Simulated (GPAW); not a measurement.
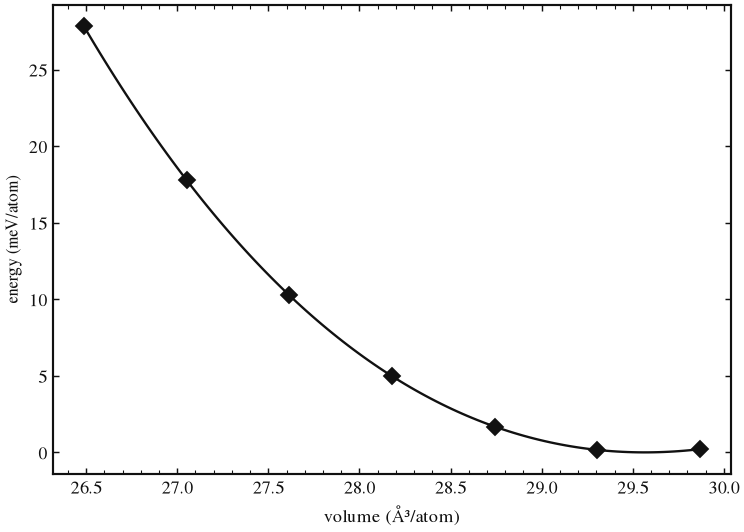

The plot gives the computed energy against volume for TlCl, space group Pm-3m (No. 221).

Cell as given: a = 3.834 Å, b = 3.834 Å, c = 3.834 Å, α = 90.00°, β = 90.00°, γ = 90.00°; 2 atoms.

Computed with GPAW 26.7.0: PAW DFT in plane waves, on a grid or in atomic orbitals, no spin polarisation; energies at scaled volumes of the given cell, shape and fractions fixed, counted from the fit's minimum, third-order Birch-Murnaghan fit. Level: PBE.

```
         setting                                                value
          k mesh                                                6×6×6
     occupations                                          Fermi–Dirac
  smearing width                                              0.05 eV
      potentials  PAW data sets made by gpaw setup for the functional
     wave cutoff                                               600 eV
program settings                                             basis pw
```

Question: Give the fitted equation-of-state parameters.

Answer: A third-order Birch–Murnaghan fit gives V0 = 29.57 Å³/atom, B0 = 22.2 GPa and B′ = 5.2.

Note: spin-orbit coupling left out, heavy elements.

Time and hardware: a run of the PBE equation of state behind this (2 atoms in its input) took 97 s of wall time on one thread of Arm Neoverse V1. The host was shared with other jobs, which can slow a run.
